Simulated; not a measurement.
TmSe

```yaml
crystal:
  lattice:
    - [2.84634, 2.84634, 5.69269]
    - [5.69269, 2.84634, 2.84634]
    - [2.84634, 5.69269, 2.84634]
  atoms:
    - { symbol: Tm, position: [0.25000, 0.25000, 0.25000] }
    - { symbol: Tm, position: [0.75000, 0.75000, 0.75000] }
    - { symbol: Se, position: [0.00000, 0.00000, 0.00000] }
    - { symbol: Se, position: [0.50000, 0.50000, 0.50000] }
```

Space group Fm-3m; computed pressure about 8 GPa in this cell; the SCF solution may not be the lowest one; Hubbard U of 3.27 eV on Tm f only; spin-polarised.

These are results of DFT, PAW plane waves, PBE+U, not measurements.

The density is the valence pseudo-density of a PAW calculation; it isn't the true density close to the nuclei.

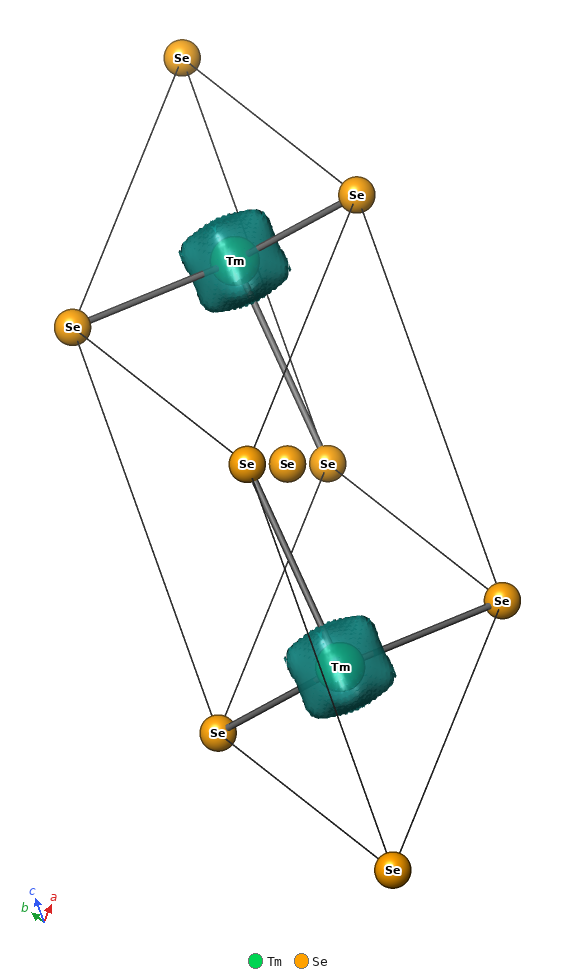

Figure 1. Isosurface of the magnetisation density (up minus down) at +0.2 e/Å³ (teal), seen slightly off an axis. Sticks mark near contacts.

Question: Which atoms carry the moments, and with what signs?

Answer: The largest spin moments sit on Tm: +1.1 μB (×2) in one cell of 4 atoms: parallel moments (a ferromagnetic arrangement) in this solution. The cell of the calculation (4 atoms) carries 2.2 μB of net spin moment.

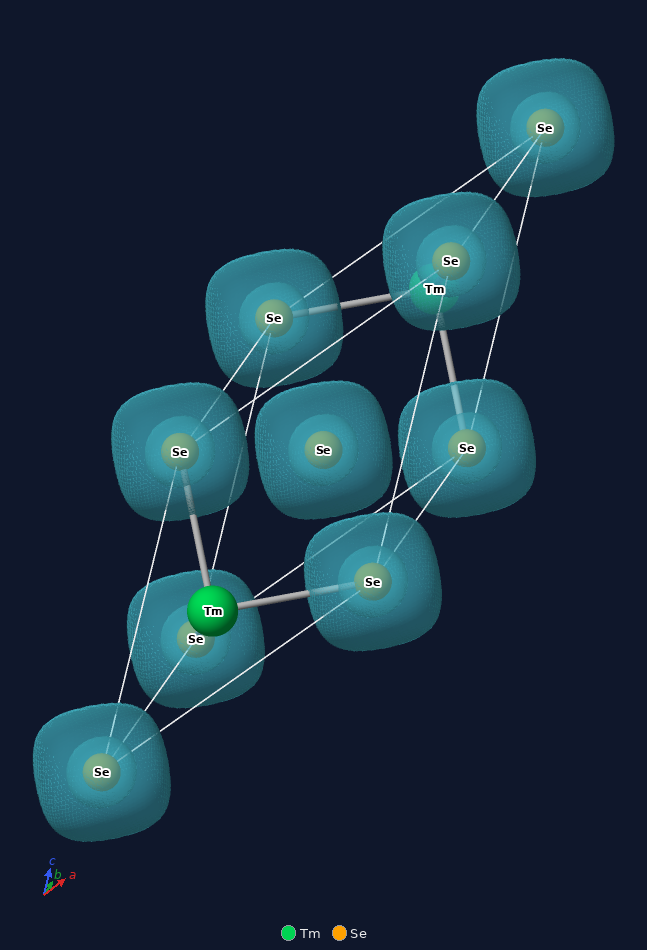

Figure 2. Isosurface of the electron localisation function at 0.7 (cyan), seen slightly off an axis. Only the valence region is drawn (cores and ρ < 0.01 e/Å³ removed). Sticks mark near contacts.

Question: Describe the localisation domains.

Answer: At this value the surface marks out two regions wrapped around Se (the valence shell of each), counted in one cell of 4 atoms. Regions shared between cells count once. Profiles from the grid: Tm–Se (2.85 Å): the ELF is about 0.25 at the midpoint and 0.10 at its lowest between the atoms (no localised pair shows between them).

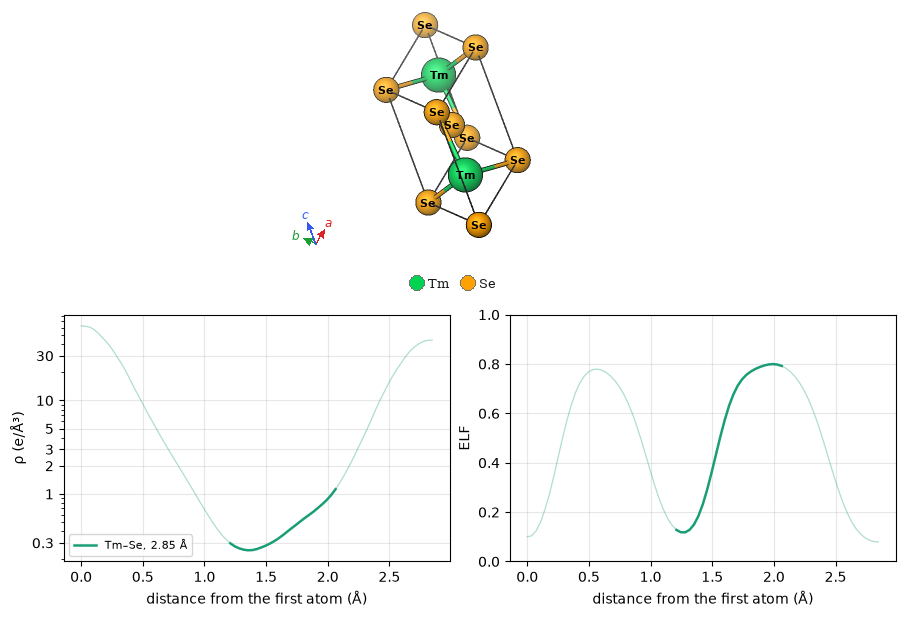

Figure 3. Valence charge density (pseudo) and electron localisation function along straight lines between neighbouring atoms. Thin, pale parts lie inside the atomic spheres. The structure is drawn too.

Question: What can be read from the curves?

Answer: Tm–Se (2.85 Å): the density is about 0.26 e/Å³ at the midpoint; the ELF is about 0.25 at the midpoint and 0.10 at its lowest between the atoms; no shared electron pair shows on this line.

Question: What Bader charges does the calculation give?

Answer: Electrons move from Tm towards Se. Bader charges: Tm +1.38 and Se −1.38 e.

Run time: the run behind this (4 atoms in its input) took 71 s (wall time) on one thread of Intel Xeon Platinum 8488C (Sapphire Rapids). The command was `dft run input.yaml --threads 1 --pin off --max-ram 2560MiB --backend cpu --events-out ev --progress --plain --runs-dir out`. The host was shared, and the program was a development build.
